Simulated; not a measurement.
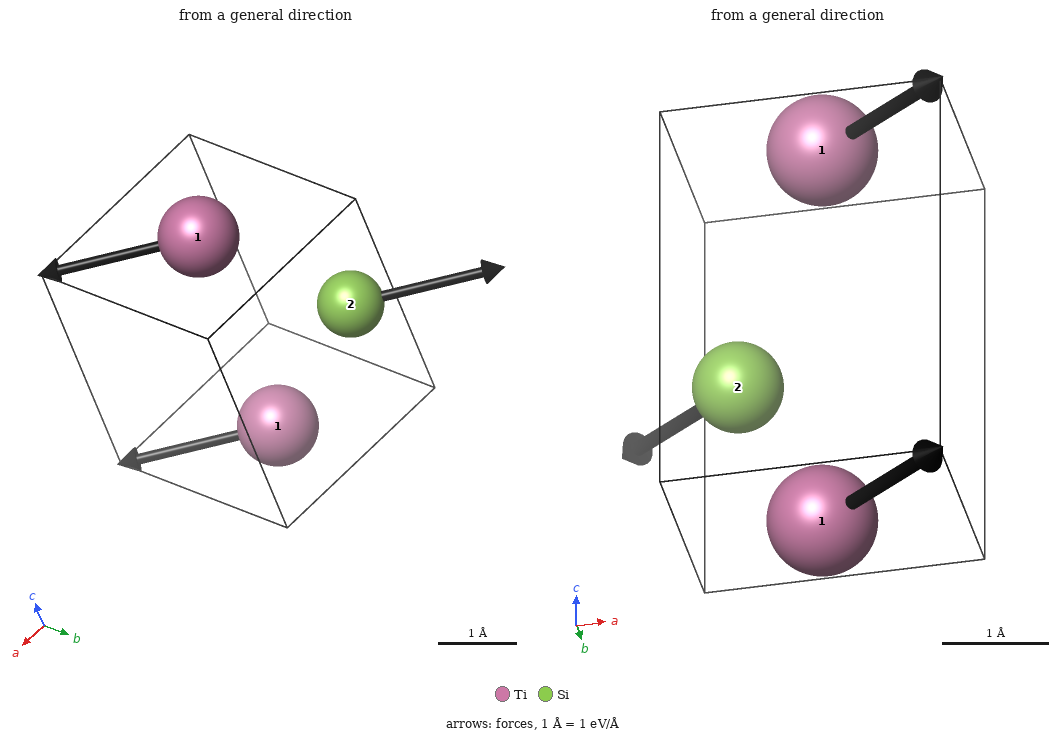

Drawn in the spheres-only manner and seen from two general directions. The lines enclose the simulation cell; boundary atoms appear with their images. The arrows are the computed forces on the atoms.

System: TiSi. Results below were computed with DFT PBEsol, scalar-relativistic, plane waves, PAW; the settings were E_cut = 420 eV, the zone sampled with 18×18×12 points, Gaussian smearing of 0.15 eV, no spin polarisation.

Is the structure at a minimum of the energy?

No. The atoms still feel forces of up to about 1.7 eV/Å, far above a usual threshold of 0.01 to 0.03 eV/Å.

Which atom feels the largest force?

Ti1 and Si2, about 1.7 eV/Å.

Its origin is a structure listed in the Materials Project. The cell was then strained or its atoms displaced on purpose. The program was used for an electronic-structure calculation on it.

Cost: the PBEsol single point behind this (2 atoms in its input) took 61 s on one thread of Intel Xeon at 2.5 GHz (Skylake/Cascade Lake), with a peak memory of 0.57 GiB. The host was shared, and the program was a development build.
